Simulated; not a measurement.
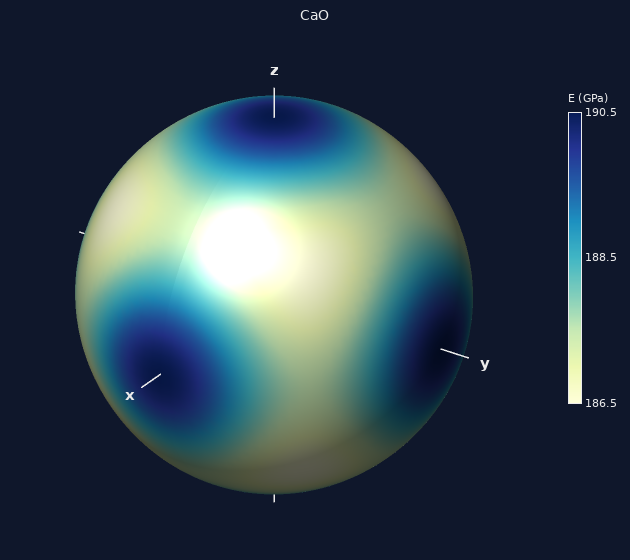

The plot gives the computed Young's modulus as a surface whose radius and colour give its value in each direction for CaO, space group Fm-3m (No. 225).

Structure:
```xyz
2
Lattice="0.0000 2.4036 2.4036 2.4036 0.0000 2.4036 2.4036 2.4036 0.0000" Properties=species:S:1:pos:R:3 pbc="T T T"
Ca    0.0000    0.0000    0.0000
O     2.4036    2.4036    2.4036
```

How it was computed, with an electronic-structure code: plane-wave DFT, no spin polarisation; elastic constants in Voigt order on the axes of the given cell. Level: PBE.

- k mesh: 7×7×7
- occupations: fixed
- potentials: built-in PAW
- wave cutoff: 420 eV
- density cutoff: 1680 eV
- program settings: xc grid level 2, xc grid task forces

Question: Between which limits does E lie over all directions?

Answer: Over all directions E runs from 187 to 190 GPa, a ratio of 1.02, so the solid is nearly isotropic.

Question: What is E along the Cartesian axes and along their diagonal?

Answer: E is 190 GPa along x, y and z alike, and 187 GPa along the body diagonal x + y + z.

Run time: the PBE elastic-constant run behind this (2 atoms in its input) needed 3 s on 2 threads of Arm Neoverse V1, with a peak memory of 0.28 GiB. The host was shared, so the time is rough. The program was a development build.
